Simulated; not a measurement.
Input

```
crystal:
  lattice:
    - [4.0125456545, 0.0, 0.0]
    - [0.0, 4.0125456545, 0.0]
    - [0.0, 0.0, 30.4905551726]
  atoms:
    - { symbol: Ti, position: [-0.2126457287, 0.0, 0.5570512097] }
    - { symbol: Al, position: [0.2873581608, 0.5, 0.5556932211] }
    - { symbol: Ti, position: [0.2872576464, 0.0, 0.6205419453] }
    - { symbol: Al, position: [0.7872175825, 0.5, 0.6201656096] }
    - { symbol: Ti, position: [0.787278365, 0.0, 0.6845082845] }
    - { symbol: Al, position: [0.28728038, 0.5, 0.6859181631] }
    - { symbol: Ti, position: [0.2874778933, 0.0, 0.7474132207] }
    - { symbol: Al, position: [0.7874918402, 0.5, 0.7489937508] }
basis:
  ecutwfc: 420
kpoints:
  mp_grid: { grid: [9, 9, 1] }
hamiltonian:
  xc: pbesol
scf:
  occupations: { method: gaussian, width: 0.1 }
output:
  forces: true
  stress: true
  eigenvalues: true
  write_density: true
  write_potential: true
  elf: true
  volumetric_format: npy
efield:
  axis: 3
  dipole_correction: true
  ramp_width: 0.04
```

Run with:

```sh
dft run input.yaml --threads 4 --pin off --max-ram 10240MiB --backend cpu --events-out ev --progress --plain --runs-dir out
```

Computed without spin polarisation.

Method: DFT PBEsol, scalar-relativistic, plane waves, PAW.

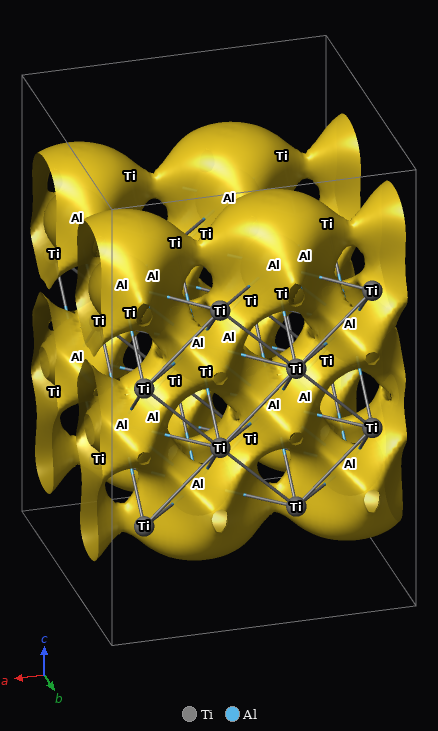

TiAl (slab). Isosurface of the electron localisation function at 0.55 (yellow), seen at an oblique angle. Only the valence region is drawn (cores and ρ < 0.01 e/Å³ removed). Sticks mark near contacts.

> Identify the bonds, lone pairs and shells in this picture.

The surface consists of sheets that run through the cell in two directions, counted in one cell of 8 atoms. Counts are for one cell; the picture repeats the cell along the surface.

Values along some short contacts:
Ti–Al (2.75 Å): the ELF is about 0.35 at the midpoint. Ti–Ti (2.77 Å): the ELF is about 0.30 at the midpoint: no localised pair shows between them.

> Does the calculation give a band gap?

It is gapless in this calculation (a metal or semimetal).

Timing: the PBEsol single point behind this (8 atoms in its input) needed 20 s (wall time) on 4 threads of Arm Neoverse V1, with a peak memory of 0.94 GiB. The host was shared, so the time is rough. The program was a development build.
